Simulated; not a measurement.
MgSi

```
CELL_PARAMETERS angstrom
2.90839 0.00000 0.00000
0.00000 2.90839 0.00000
0.00000 0.00000 4.10343
ATOMIC_POSITIONS crystal
Si 0.50000 0.50000 0.50000
Mg 0.00000 0.00000 0.00000
```

Space group P4/mmm; a cell that goes back to a database of computed crystals (as listed there, or changed since), not necessarily the ambient phase.

All numbers below come from Kohn-Sham DFT of a periodic cell, PBEsol, all-electron PAW datasets made for the crystal.

### Predict the electron localisation function between the atoms.

Mg–Si (2.90 Å): the ELF peaks at about 0.75 in the valence shell of Si, 0.8 Å from its nucleus, and is about 0.60 at the midpoint.

### Does the calculation make it a metal, or give it a gap?

It is gapless in this calculation (a metal or semimetal).

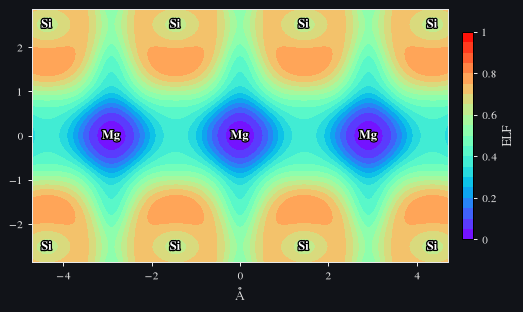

Computed electron localisation function on the (011) plane of the conventional cell. 

Time and hardware: the PBEsol single point behind this (2 atoms in its input) took 1.6 s (wall time) on 2 threads of Arm Neoverse V2, with a peak memory of 0.33 GiB. The host was shared, so the time is rough. The program was a development build.
